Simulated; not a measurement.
# Calculations on ScPd₃

## 1. Vibrations

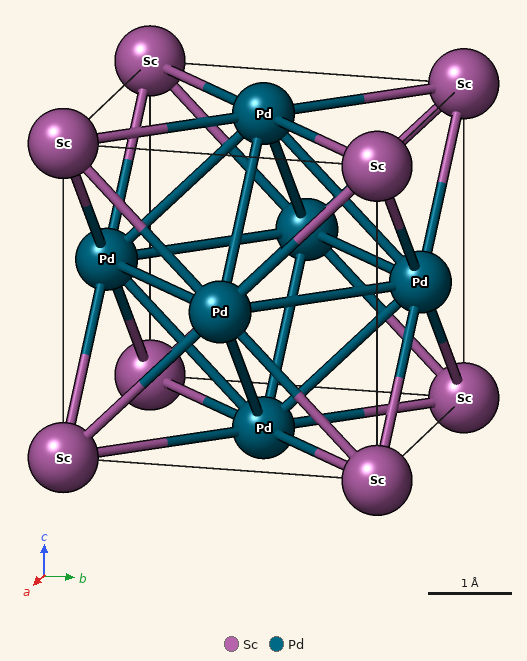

Normal modes of solid ScPd$_{3}$, at the zone centre. A ball-and-stick model of the cell of the calculation, seen slightly off an axis.

Method: DFT PBEsol, scalar-relativistic, plane waves, PAW.

Input file:
```yaml
crystal:
  lattice:
    - [3.9430629062, 0.0, 0.0]
    - [0.0, 3.9430629062, 0.0]
    - [0.0, 0.0, 3.9430629062]
  atoms:
    - { symbol: Sc, position: [0.0, 0.0, 0.0] }
    - { symbol: Pd, position: [0.0, 0.5, 0.5] }
    - { symbol: Pd, position: [0.5, 0.0, 0.5] }
    - { symbol: Pd, position: [0.5, 0.5, 0.0] }
basis:
  ecutwfc: 420
kpoints:
  mp_grid: { grid: [10, 10, 10] }
hamiltonian:
  xc: pbesol
scf:
  occupations: { method: fermi_dirac, width: 0.15 }
output:
  eigenvalues: true
phonons:
  method: dfpt
  eigenvectors: true
```

Run as
```bash
dft run input.yaml --threads 1 --pin off --max-ram 3072MiB --backend cpu --events-out ev --progress --plain --runs-dir out
```

The frequencies depend somewhat on the k-mesh and the smearing.

Question: List the optical modes.

Answer: The calculation's cell holds 4 atoms, so there are 9 optical modes, in 3 levels. The optical modes span T₂u + 2T₁u. No level is unstable.

```tsv
level	symmetry	frequency (cm⁻¹)	activity
1	T₂u	141	silent
2	T₁u	167	infrared-active
3	T₁u	215	infrared-active
```

In this calculation the crystal has no gap, so free carriers would screen its infrared response.

The modes drawn as arrows (one member of each degenerate set):

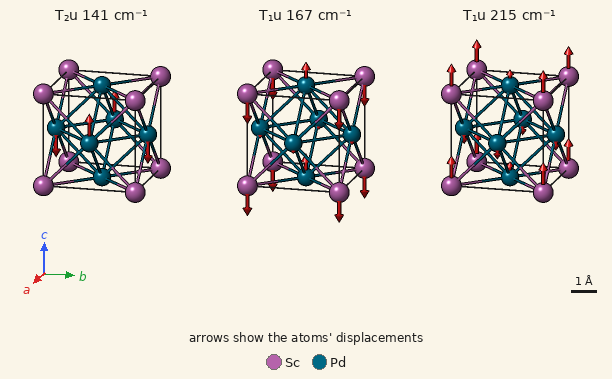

## 2. Vibrations

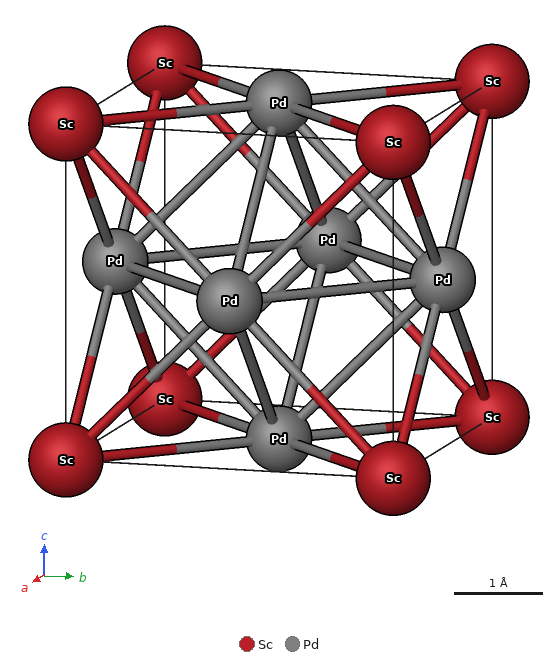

Lattice vibrations of a crystal of ScPd3 at 0.98 times its rest volume, space group Pm-3m (No. 221), at the zone centre. A ball-and-stick model of the cell of the calculation, seen slightly off an axis.

All numbers below come from DFT PBEsol, scalar-relativistic, plane waves, PAW.

Input file:
```yaml
crystal:
  lattice:
    - [3.9165985994, 0.0, 0.0]
    - [0.0, 3.9165985994, 0.0]
    - [0.0, 0.0, 3.9165985994]
  atoms:
    - { symbol: Sc, position: [0.0, 0.0, 0.0] }
    - { symbol: Pd, position: [0.0, 0.5, 0.5] }
    - { symbol: Pd, position: [0.5, 0.0, 0.5] }
    - { symbol: Pd, position: [0.5, 0.5, 0.0] }
basis:
  ecutwfc: 420
kpoints:
  mp_grid: { grid: [10, 10, 10] }
hamiltonian:
  xc: pbesol
scf:
  occupations: { method: fermi_dirac, width: 0.15 }
output:
  eigenvalues: true
phonons:
  method: dfpt
  eigenvectors: true
```

Launched with:
```bash
dft run input.yaml --threads 1 --pin off --max-ram 3072MiB --backend cpu --events-out ev --progress --plain --runs-dir out
```

The frequencies depend somewhat on the k-mesh and the smearing.

> List the optical modes.

The calculation's cell holds 4 atoms, so there are 9 optical modes, in 3 levels. The optical modes span T₂u + 2T₁u. No level is unstable.

| level | symmetry | frequency (cm⁻¹) | activity |
| --- | --- | --- | --- |
| 1 | T₂u | 147 | silent |
| 2 | T₁u | 174 | infrared-active |
| 3 | T₁u | 227 | infrared-active |

In this calculation the crystal has no gap, so free carriers would screen its infrared response.

The modes drawn as arrows (one member of each degenerate set):

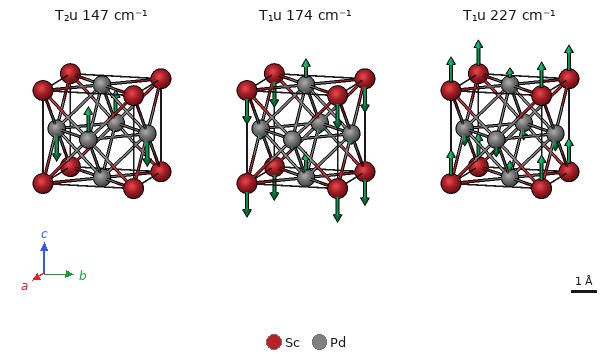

## 3. Softest mode

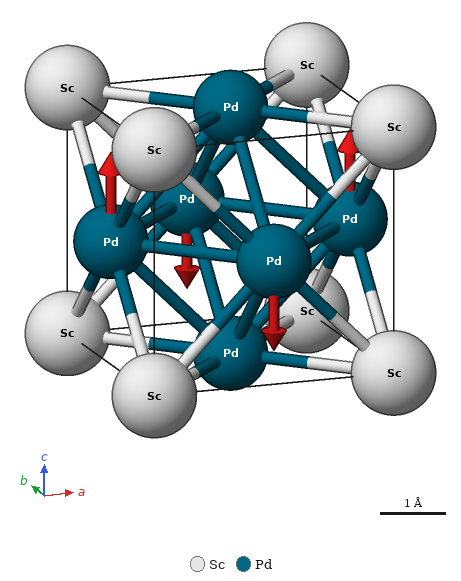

The lowest optical mode of a crystal of ScPd3 relaxed at 2 GPa, space group Pm-3m (No. 221), at the zone centre. The red arrows give the relative displacements of the atoms. Style: ball-and-stick. Shown: the cell of the calculation, slightly off an axis.

Theory: DFT PBEsol, scalar-relativistic, plane waves, PAW. (plane-wave cutoff 420 eV; k-point mesh 10 × 10 × 10; occupations fermi dirac; smearing width 0.15 eV; target pressure 2 GPa; no spin polarisation)

The frequencies depend somewhat on the k-mesh and the smearing.

Q: Is the structure stable against all modes at this point?

A: Yes: this softest mode has a real frequency, and so have all others here. That speaks for this wave vector alone: the rest of the zone isn't judged here. This is the T₂u mode (triply degenerate; one member of the set is drawn) at 4.33 THz, the lowest optical level, silent by symmetry (neither infrared- nor Raman-active). The Sc atoms stay at rest; atoms of one kind move against one another, with no net shift of their sublattice.

## 4. Softest mode

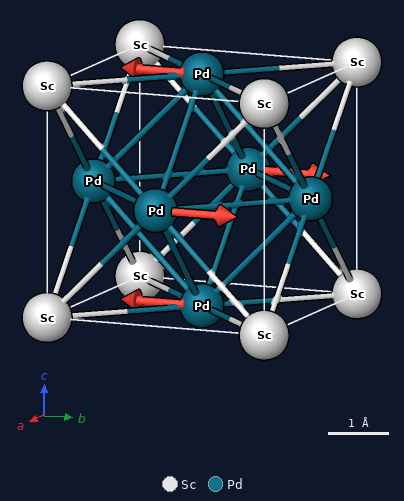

The lowest optical mode of solid ScPd3 at 1.02 times its rest volume, space group Pm-3m (No. 221), at the zone centre. Displacements are drawn as red arrows; their common scale and sign are arbitrary. Style: ball-and-stick. Shown: the cell of the calculation, slightly off an axis.

The calculation used an electronic-structure code, DFT PBEsol, scalar-relativistic, plane waves, PAW.

Input file:
```yaml
crystal:
  lattice:
    - [3.9691766666, 0.0, 0.0]
    - [0.0, 3.9691766666, 0.0]
    - [0.0, 0.0, 3.9691766666]
  atoms:
    - { symbol: Sc, position: [0.0, 0.0, 0.0] }
    - { symbol: Pd, position: [0.0, 0.5, 0.5] }
    - { symbol: Pd, position: [0.5, 0.0, 0.5] }
    - { symbol: Pd, position: [0.5, 0.5, 0.0] }
basis:
  ecutwfc: 420
kpoints:
  mp_grid: { grid: [10, 10, 10] }
hamiltonian:
  xc: pbesol
scf:
  occupations: { method: fermi_dirac, width: 0.15 }
output:
  eigenvalues: true
phonons:
  method: dfpt
  eigenvectors: true
```

Command:
```bash
dft run input.yaml --threads 1 --pin off --max-ram 3072MiB --backend cpu --events-out ev --progress --plain --runs-dir out
```

The frequencies depend somewhat on the k-mesh and the smearing.

> Is this crystal at a minimum with respect to the drawn distortion?

Yes: this softest mode has a real frequency, and so have all others here. That speaks for this wave vector alone: the rest of the zone isn't judged here. This is the T₂u mode (triply degenerate; one member of the set is drawn) at 16.7 meV, the lowest optical level, silent by symmetry (neither infrared- nor Raman-active). The Sc atoms stay at rest; atoms of one kind move against one another, with no net shift of their sublattice.

Timing: 4 timed runs behind this (PBEsol phonon) took 4.1 to 4.6 min of wall time each, on one thread of Arm Neoverse V1. The hosts were shared, and the program was a development build.
